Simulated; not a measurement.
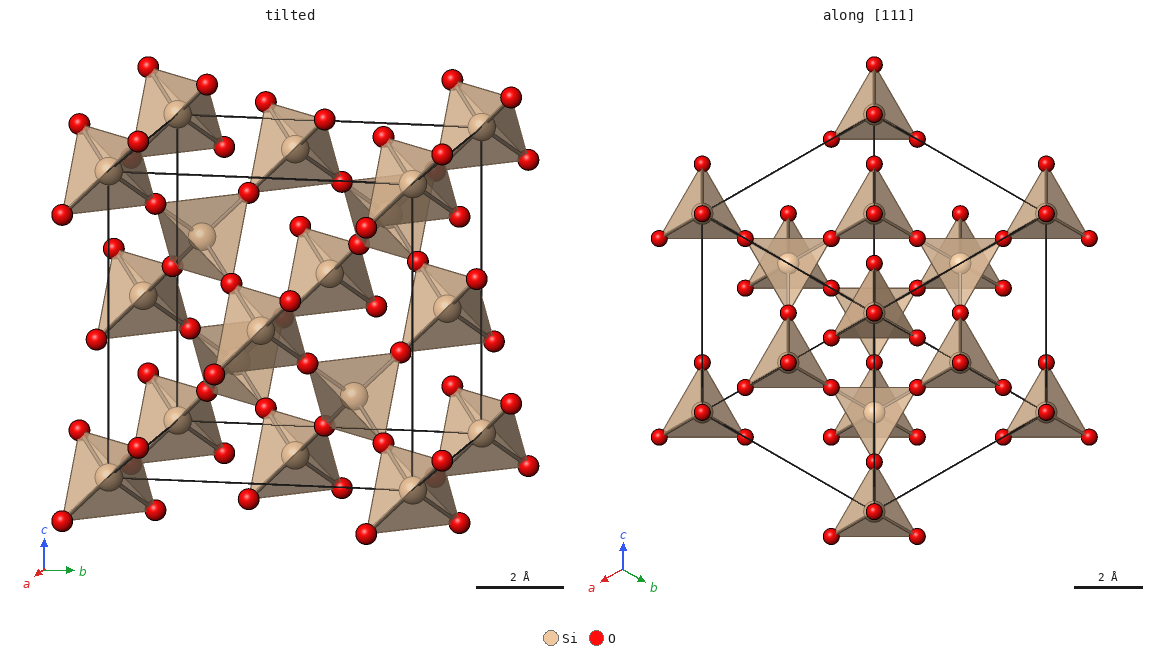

Polyhedral model, viewed slightly off an axis and along [111]. The conventional unit cell is outlined; an atom on or near a face, edge or corner is repeated at each equivalent position. Some atoms of the next cells are drawn as well. Cell: a = 7.199 Å, b = 7.199 Å, c = 7.199 Å, α = 90.00°, β = 90.00°, γ = 90.00°.

- The stoichiometry is SiO₂.
- The space group is Fd-3m (No. 227); the lattice is face-centred cubic.
- Content of the cell: 8 Si, 16 O (Z = 8).
- The polyhedra are SiO4 tetrahedra; they share corners.
- Si bonds to four O in a tetrahedral arrangement at about 1.6 Å. The O atoms are each bonded to two Si in a linear arrangement at about 1.6 Å.
- The bonds build a three-dimensional framework.

Provenance: a structure as deposited in the Crystallography Open Database, scaled to 103.4 % of the listed volume; not relaxed. A calculation with the program used it as input.

At this level of theory the cell isn't at rest (compressed, at 15 GPa), so its distances can differ from those at equilibrium, the more so the softer the solid.

The run behind this (6 atoms in its input) took 1.7 min of wall time on one thread (processor not recorded). The program was a development build.
